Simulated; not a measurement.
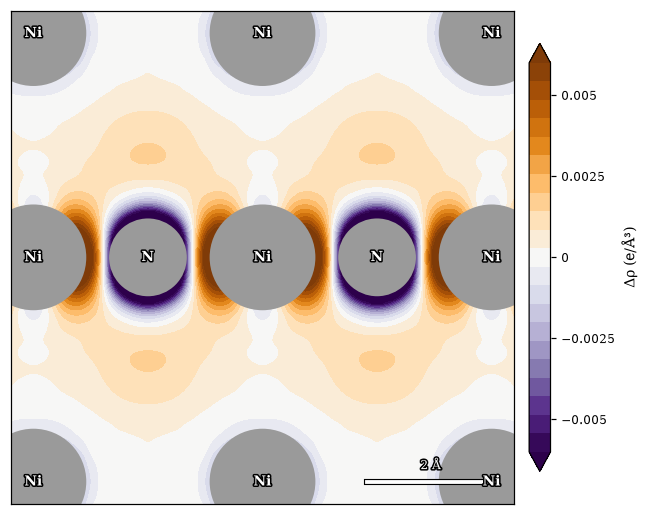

CaNiN: difference of two self-consistent densities at the same geometry, ρ(PBEsol) − ρ(PBE), on the (100) plane of the conventional cell. Grey discs cover the cores, where the PAW densities can't be compared. Cores are masked to 1.0 Å (Ca), 0.8 Å (Ni) and 0.6 Å (N).

Space group P4_2/mmc; spin-polarised.

Both runs: unnamed code, scalar-relativistic, plane waves and PAW, same cutoff, k-points and PAW files (made with PBE).

**How does the change of level move the electrons?**

Against PBE, and outside the masked cores, the largest gain lies at the edge of the masked core of Ni, and the largest loss lies at the edge of the masked core of N. Bader charges are Ca +1.39, Ni +0.07 and N −1.46 e with PBE and Ca +1.38, Ni +0.06 and N −1.44 e with PBEsol. At this volume the pressure is −1 GPa with PBE and −6 GPa with PBEsol. The integrated |spin density| goes from 0.6 to 0.4 μB in the cell of the calculation, and part of the map comes from this change.

Of two timed runs behind this (inputs of 6 atoms), the shorter took 65 s of wall time and the longer 69 s, on 2 threads of Arm Neoverse N1. The hosts were shared with other jobs. The program was a development build.
